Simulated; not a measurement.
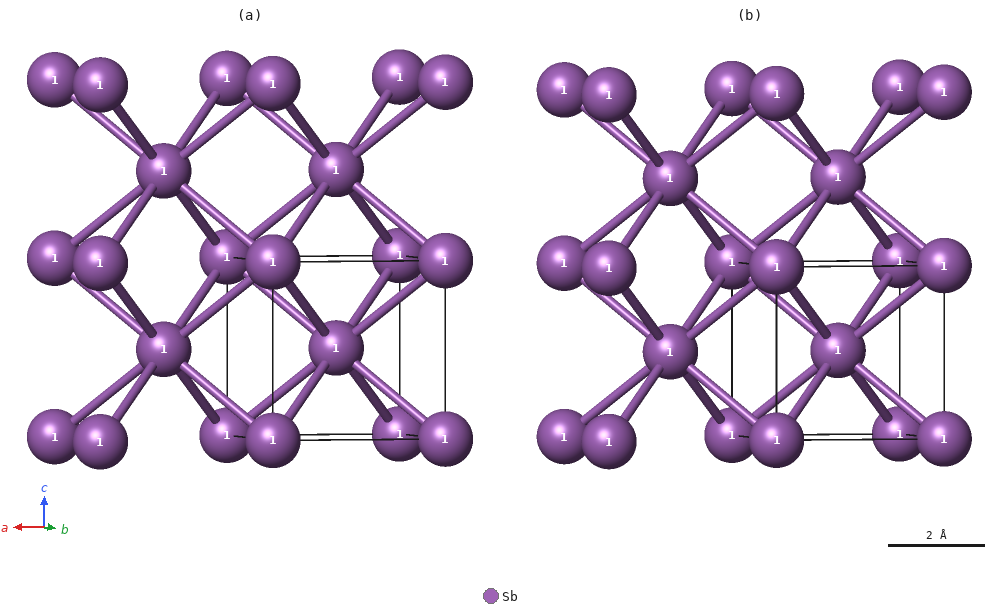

Left: a symmetric starting cell of Sb. Right: the same structure after one change, at the same scale. The picture is a ball-and-stick view of the conventional cell (2 times the calculation's cell), repeated 2 × 1 × 2 with one cell outlined, seen from a free direction. Lengths and directions refer to the drawn axes.

Computed with DFT PBE, scalar-relativistic, plane waves, PAW. (plane-wave cutoff 420 eV; k-point mesh 16 × 16 × 16; occupations gaussian; smearing width 0.1 eV; no spin polarisation)

What was changed?

All lengths are scaled by −2.8 % (volume −8.3 %), the atoms keeping their fractional coordinates. No relaxation follows. The starting cell wasn't computed here and needn't be at equilibrium, so the pressure needn't be due to the change alone.

And its effect?

The pressure is 9.8 GPa (not all of it need come from the change, since the unchanged cell can be under pressure at this level too). All forces vanish by symmetry. Some distances before and after: Sb–Sb 3.241 → 3.149 Å. The space group stays Im-3m (No. 229).

Run time: the PBE single point behind this took 4.8 s of wall time on one thread (processor not recorded). Command: `dft run input.yaml --threads 1 --pin off --max-ram 1331MiB --backend cpu --events-out ev --progress --plain --runs-dir out`. The program was a development build.
